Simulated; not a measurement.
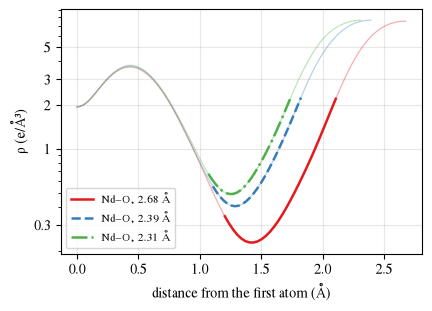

The picture shows: Nd2O3. Valence electron density along straight lines between neighbouring atoms. Thin, pale parts lie inside the atomic spheres.

Space group P-3m1; a structure from a database of computed crystals, not necessarily the ambient phase; the SCF solution may not be the lowest one; no Hubbard U on the f states and no spin–orbit coupling; the program warned that an open shell was started evenly filled; spin-polarised.

All numbers below come from DFT PBEsol, plane waves, PAW.

In a PAW calculation such maps are meaningful between the atoms, not at the nuclei.

> What can be read from the curves?

Nd–O (2.68 Å): the density is about 0.24 e/Å³ at the midpoint.
Nd–O (2.39 Å): ρ at the midpoint is about 0.44 e/Å³.
Nd–O (2.31 Å): the density is about 0.54 e/Å³ at the midpoint.

Run time: the run behind this (5 atoms in its input) took 54 s of wall time on one thread of Arm Neoverse V1. The host was shared, so the time is rough. The program was a development build.
